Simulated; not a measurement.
System: Ta₄N₅, space group I4/m (No. 87).

The given structure:
```yaml
crystal:
  lattice:
    - [-3.39188, 3.39188, 2.11524]
    - [3.39188, -3.39188, 2.11524]
    - [3.39188, 3.39188, -2.11524]
  atoms:
    - { symbol: Ta, position: [0.78468, 0.60491, 0.38959] }
    - { symbol: Ta, position: [0.39509, 0.78468, 0.17978] }
    - { symbol: Ta, position: [0.60491, 0.21532, 0.82022] }
    - { symbol: Ta, position: [0.21532, 0.39509, 0.61041] }
    - { symbol: N, position: [0.50000, 0.50000, 0.00000] }
    - { symbol: N, position: [0.90797, 0.30634, 0.21431] }
    - { symbol: N, position: [0.69366, 0.90797, 0.60163] }
    - { symbol: N, position: [0.30634, 0.09203, 0.39837] }
    - { symbol: N, position: [0.09203, 0.69366, 0.78569] }
```

Calculation: harmonic phonon frequencies at the zone centre with atoms at rest in the given cell, without the long-range term of polar modes, the three translations left out, imaginary frequencies are negative; plane waves with PAW datasets, Γ-centred k mesh. Level: LDA, no spin polarisation.

- wave cutoff: 420 eV
- k mesh: 10×10×10
- occupations: Fermi–Dirac
- smearing width: 0.15 eV
- pressure: 0 GPa
- phonon method: linear response

Describe the result: the zone-centre optical phonon frequencies (the three acoustic modes are left out).

No frequency is imaginary, so the structure is stable to these displacements (zone-boundary modes weren't tested here). The highest mode lies at 715.7 cm⁻¹.

| frequency (cm⁻¹) |
| --- |
| 114.3 |
| 130.5 |
| 130.5 |
| 147.3 |
| 147.3 |
| 148.8 |
| 171.2 |
| 178.4 |
| 212.7 |
| 390.2 |
| 441.8 |
| 454.6 |
| 454.6 |
| 496.8 |
| 578.9 |
| 578.9 |
| 588.1 |
| 589.1 |
| 592.6 |
| 592.6 |
| 607.5 |
| 653.9 |
| 715.7 |
| 715.7 |

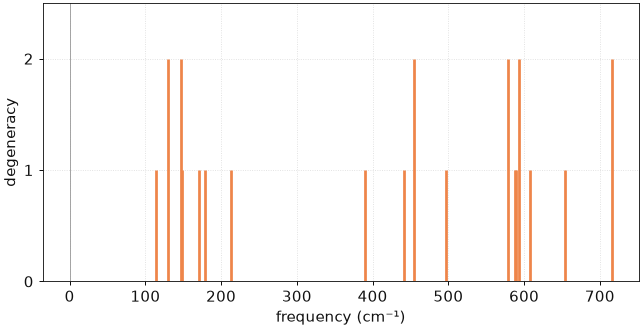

Note: metal sensitive to the k mesh; no spin polarisation, a magnetic state may lie lower.

Timing: the LDA phonon run behind this took 11 min on 4 threads of Intel Xeon at 2.5 GHz (Skylake/Cascade Lake), with a peak memory of 4 GiB. Launch command: `dft run input.yaml --threads 4 --pin off --max-ram 12288MiB --backend cpu --events-out ev --progress --plain --runs-dir out`. The host was shared with other jobs. The program was a development build.
